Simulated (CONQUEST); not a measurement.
**KF: 7 runs along one coordinate**

System: KF (Fm-3m, 4 atoms in the cell).
Method: Kohn-Sham DFT of a periodic cell, PBEsol, PseudoDojo NC PBEsol, no spin polarisation (CONQUEST 1.3).

The 7 runs differ only in the geometry, by an even scaling of the cell at fixed fractional positions. The structure derives from an entry of the Crystallography Open Database.

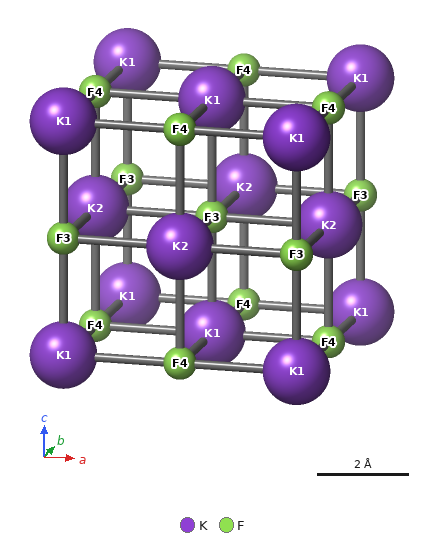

Figure 1. The structure of run 4 (ball-and-stick view of the cell 2 times as large as that of the calculation, set on its symmetry axes, seen slightly off an axis; atoms are numbered from 1 in the order of the input). An atom can appear more than once, as a periodic image.

## Input of run 4
```
IO.Title KF
IO.Coordinates coords.dat
IO.FractionalAtomicCoords T
IO.Iprint 2
IO.Iprint_init 1
General.NumberOfSpecies 2
General.PseudopotentialType hamann
AtomMove.TypeOfRun static
AtomMove.FullStress T
Grid.PointsAlongX 40
Grid.PointsAlongY 40
Grid.PointsAlongZ 60
DM.SolutionMethod diagon
Diag.MPMesh T
Diag.GammaCentred T
Diag.MPMeshX 7
Diag.MPMeshY 7
Diag.MPMeshZ 5
Diag.kT 0.00183747
minE.SCTolerance 1e-6
SC.MaxIters 100
IO.AtomChargeOutput T
%block ChemicalSpeciesLabel
1 39.100 K
2 19.000 F
%endblock
```

Command:
```bash
OMP_NUM_THREADS=1 Conquest
```

Lattice vectors (Å) and fractional positions of run 4:
```
   3.778567    0.000000    0.000000
   0.000000    3.778567    0.000000
   0.000000    0.000000    5.343700
K   0.000000  0.000000  0.000000
K   0.500000  0.500000  0.500000
F   0.000000  0.000000  0.500000
F   0.500000  0.500000  0.000000
```

Run 6 has the same physical settings and fractional positions; its lattice vectors (Å) are:
```
   3.828290    0.000000    0.000000
   0.000000    3.828290    0.000000
   0.000000    0.000000    5.414020
```

## Results, with one run withheld

| run | volume per atom (Å³) | free energy per atom, from the lowest run given (meV) | pressure (GPa) | gap on the mesh (eV) |
| --- | --- | --- | --- | --- |
| 1 | 17.929 | 1.36 | 1.03 | 6.31 |
| 2 | 18.311 | 0.00 | 0.32 | 6.20 |
| 3 | 18.692 | 0.12 | −0.40 | 6.09 |
| 4 | 19.074 | 2.16 | −1.28 | 5.99 |
| 5 | 19.455 | 6.15 | −2.04 | 5.89 |
| 6 | 19.837 | ? | ? | ? |
| 7 | 20.218 | 17.53 | −2.67 | 5.70 |

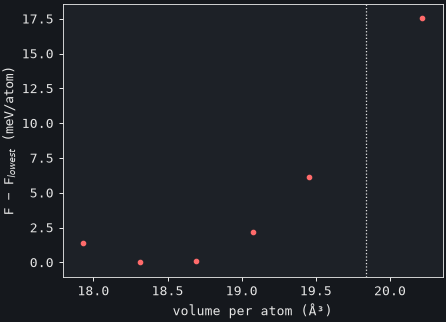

Figure 2. Free energy per atom of the runs given; the dotted line marks run 6.

Fit the runs given and predict run 6.

A cubic polynomial in V^(−2/3) (the Birch–Murnaghan form), fitted to the 6 runs given, misses them by at most 0.16 meV per atom. With x = V^(−2/3) − 0.14083 Å⁻², it reads F = 1.2691 − 1207.1 x + 2.4052e+05 x² − 1.2374e+05 x³ (meV per atom). At run 6 it gives 11.14 meV per atom, and the run itself gives 11.50. The slope of the fit gives a pressure −dF/dV of −2.44 GPa there, and the run prints −2.39 GPa. The fit has its minimum at 18.426 Å³ per atom, where V d²F/dV² gives 38 GPa: the bulk modulus at this level, since symmetry fixes the shape and the positions. The gap on the mesh goes, without turning, from 6.31 eV in run 1 to 5.70 eV in run 7; run 6 has 5.79 eV. These are gaps of this functional on this mesh, which can miss the band edges; they aren't the measured gap.

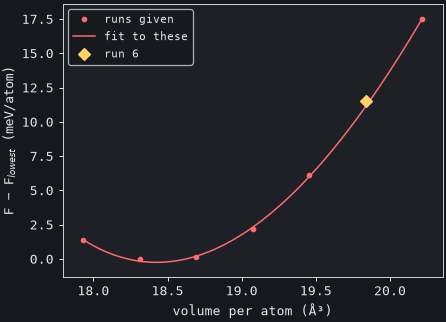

Figure 3. The fit and the withheld run.

## Some lines of the output (run 6)
```
[...]
      Using Fermi-Dirac smearing
          DFT Total Energy                 :      -109.224189285312121 Ha
          DFT Total Energy                 :      -109.300770910643564 Ha
          DFT Total Energy                 :      -109.320205228341507 Ha
          DFT Total Energy                 :      -109.320405607871052 Ha
          DFT Total Energy                 :      -109.320532697423516 Ha
          DFT Total Energy                 :      -109.320559005539963 Ha
          DFT Total Energy                 :      -109.320559155099801 Ha
          DFT Total Energy                 :      -109.320559191455388 Ha
      |* DFT total energy        =      -109.320559191455388 Ha
    force: Average pressure:     -2.38579852 GPa
```

Notes: With a small basis of atomic orbitals these values can differ much from converged plane-wave results.

Cost: 7 timed runs behind this (PBEsol equation of state) took 2.2 to 2.6 min of wall time each (median 2.6 min), on one thread of Intel Xeon 6975P-C (Granite Rapids). The hosts were shared, so the times are rough.
